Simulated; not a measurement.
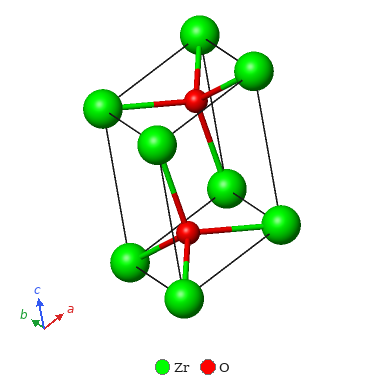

System: ZrO₂, space group Fm-3m (No. 225). The picture shows the cell.

Structure:
```yaml
crystal:
  lattice:
    - [0.00000, 2.53500, 2.53500]
    - [2.53500, 0.00000, 2.53500]
    - [2.53500, 2.53500, 0.00000]
  atoms:
    - { symbol: Zr, position: [0.00000, 0.00000, 0.00000] }
    - { symbol: O, position: [0.25000, 0.25000, 0.25000] }
    - { symbol: O, position: [0.75000, 0.75000, 0.75000] }
```

Displacement pattern for amplitude 1 (x, y, z for each atom, in the order of the cell):
```csv
atom,x,y,z
Zr1,0.00,0.00,0.00
O2,0.00,1.00,0.00
O3,0.00,-1.00,0.00
```

Method: a normal mode of the cell frozen into a crystal at growing amplitude, by plane-wave density functional theory with PAW datasets, free energies less that of the undisturbed cell; scalar-relativistic. Level: r2SCAN, no spin polarisation.

wave cutoff 500 eV; k mesh 8×8×8; occupations Gaussian; smearing width 0.05 eV; k shift (0, 0, 0) (mesh steps); start as given.

The points at mode amplitude −0.225, −0.075, 0.15 and 0.3 follow from computed ones by symmetry.

What does the calculation give for the energy change against mode amplitude? The mode amplitude takes the values −0.3000, −0.2250, −0.1500, −0.0750, 0.0000, 0.0375, 0.0750, 0.1125, 0.1500, 0.1875, 0.2250, 0.2625, 0.3000 Å.

The energy rises on both sides of the starting structure, which is therefore a minimum along this path. The energy change is 2152.5 meV/cell at mode amplitude −0.3000 Å and 2152.5 meV/cell at 0.3000 Å; the lowest computed point is at mode amplitude 0.0000 Å (0.0 meV/cell), in a single well. The harmonic force constant k (E = k x²/2 near the start) is 40.1 eV/Å². The phonon wavenumber is 584 cm⁻¹.

| mode amplitude, largest move (Å) | energy change (meV/cell) |
| --- | --- |
| −0.3000 | 2152.5 |
| −0.2250 | 1125.2 |
| −0.1500 | 472.8 |
| −0.0750 | 114.1 |
| 0.0000 | 0.0 |
| 0.0375 | 28.3 |
| 0.0750 | 114.1 |
| 0.1125 | 260.6 |
| 0.1500 | 472.8 |
| 0.1875 | 758.0 |
| 0.2250 | 1125.2 |
| 0.2625 | 1585.7 |
| 0.3000 | 2152.5 |

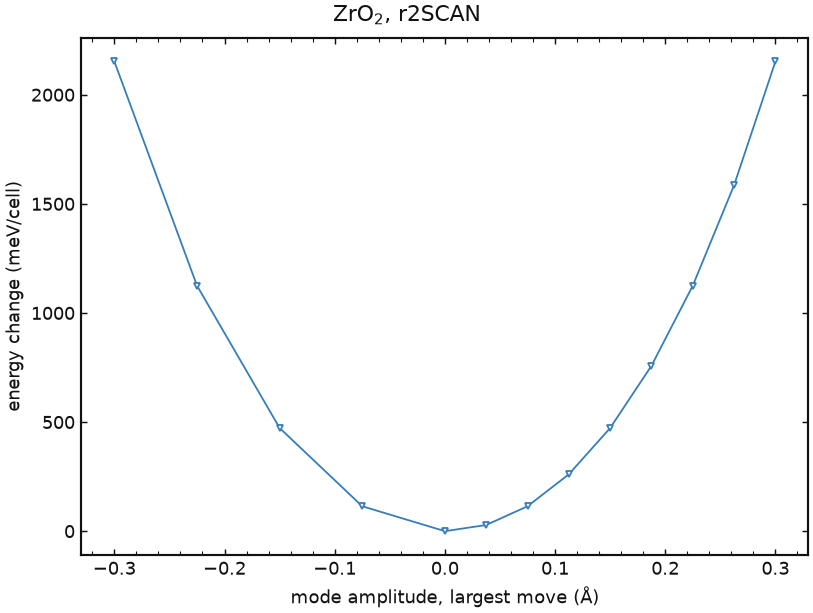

Caveats: reference crystal is not relaxed.

Timing: 9 of the runs behind this (r2SCAN single point; inputs of 3 atoms) needed 4.2 to 6.6 s of wall time each (median 4.7 s), on 1 to 2 threads of Arm Neoverse V1 or Intel Xeon at 2.5 GHz (Skylake/Cascade Lake). Launch command of the longest: `dft run input.yaml --threads 1 --pin off --max-ram 2560MiB --backend cpu --events-out ev --progress --plain --runs-dir out`. The hosts were shared with other jobs. The program was a development build.
